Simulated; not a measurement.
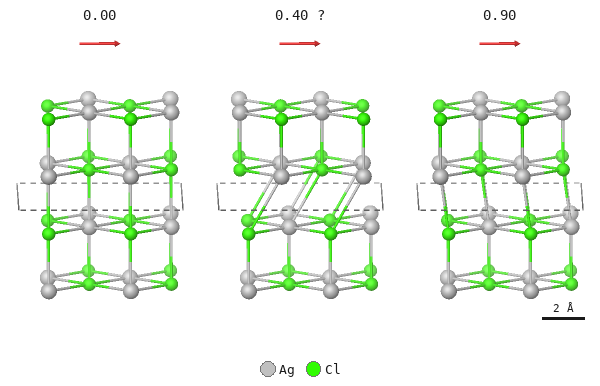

Crystalline AgCl (P2_1/m): the crystal above a cut along the (0 0 −1) plane of the conventional cell (between a plane of Ag/Cl below and one of Ag/Cl above, 2.80 Å apart) is slid rigidly by fractions of an in-plane lattice vector 3.97 Å long (a generalised stacking fault). One cut stands in each cell, which starts 11.2 Å high; nothing is relaxed, and the dashed outline marks the cut, the arrow on top the direction of slip. Style: ball-and-stick. Shown: the layers on both sides of the cut, from the side, nearly along the cut plane.

Method: DFT PBE, scalar-relativistic, plane waves, PAW. (plane-wave cutoff 420 eV; k-point mesh 7 × 7 × 3; occupations gaussian; smearing width 0.05 eV; no spin polarisation). Energies (free energies at the smearing named) are counted from the relaxed crystal.

```
slip (fraction of the lattice vector)  γ (mJ/m²)
                                 0.00        0.0
                                 0.10       16.9
                                 0.20       66.6
                                 0.30      137.6
                                 0.40          ?
                                 0.50      229.6
                                 0.60      203.3
                                 0.70      138.5
                                 0.80       67.3
                                 0.90       17.3
```

Estimate the missing energy from the other rows, and compare with the calculation.

A straight line between the two neighbours gives 183.6 mJ/m². A cubic through the four nearest rows (0.20, 0.30, 0.50, 0.60) gives, with Lagrange weights, (−0.1667)(66.6) + (0.6667)(137.6) + (0.6667)(229.6) + (−0.1667)(203.3) = 199.8 mJ/m². The calculation gives 202.7 mJ/m², so the cubic is 2.9 mJ/m² too low and the straight line 19.1 mJ/m² too low, as the curve bends downwards here.

The whole profile:

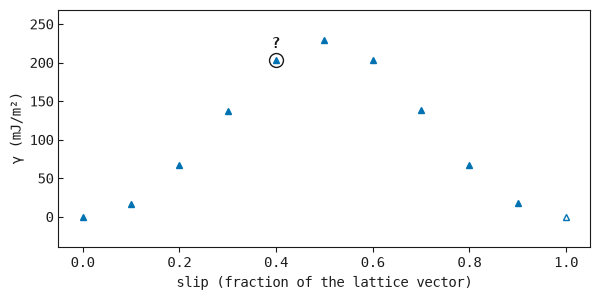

Cost: 10 of the runs behind this (PBE single point; inputs of 8 atoms) took 13 to 18 s of wall time each (median 14 s), on 2 threads of Arm Neoverse V1. Launch command: `dft run input.yaml --threads 2 --pin off --max-ram 5120MiB --backend cpu --events-out ev --progress --plain --runs-dir out`. The hosts were shared, so the times are rough. The program was a development build.
